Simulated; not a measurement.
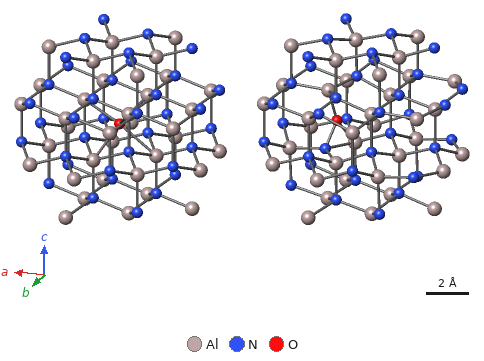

Two geometries of a defect cell of composition Al16N16O, drawn at one scale. One is the start of a relaxation, the other its converged end. Style: ball-and-stick. Shown: the atoms within 5.8 Å of the atom that moves most (axes of the conventional cell (2 times the calculation's cell) (origin shifted)), from a free direction. Lengths and directions refer to the drawn axes.

These are results of an electronic-structure code, DFT PBE, scalar-relativistic, plane waves, PAW, not measurements. Set-up: plane-wave cutoff 420 eV; k-point mesh 2 × 2 × 2; occupations gaussian; smearing width 0.02 eV; no spin polarisation; atoms relaxed in a fixed cell; force threshold 0.02 eV/Å; at most 60 steps.

> Which one is relaxed?

The right one is the relaxed one. Case: O interstitial, charge +0, atoms relaxed. After 12 accepted moves (13 points after the start) the energy has fallen by 3.950 eV per cell of the calculation. Largest force component: 3.3 eV/Å at the start, 0.0083 eV/Å at the end. 1 step only repeated the SCF at the same geometry. The O atom moves most: 1.49 Å along [2 −1 0]. Largest moves by element: O 1.49 Å, N 0.54 Å, Al 0.48 Å. The lattice vectors keep their values. Some distances before and after: Al–O 2.138 → 3.406 Å, Al–O 2.355 → 3.599 Å, Al–N 1.915 → 2.923 Å, Al–O 2.106 → 2.876 Å. Bonds break: Al–N (1.91 → 2.92 Å), Al–O (2.11 → 2.88 Å), Al–O (2.14 → 3.41 Å). Bond angles that change, for instance: Al–O–Al 91.0° → 157.1°, N–Al–O 166.9° → 105.0°, N–Al–O 56.5° → 93.5°. The run took 56 s on 4 threads of Arm Neoverse V2, on a shared host, peak memory 1.1 GiB.

Limits of the set-up: the periodic images lie only 6.3 Å apart, so the values are limited by the cell's size.
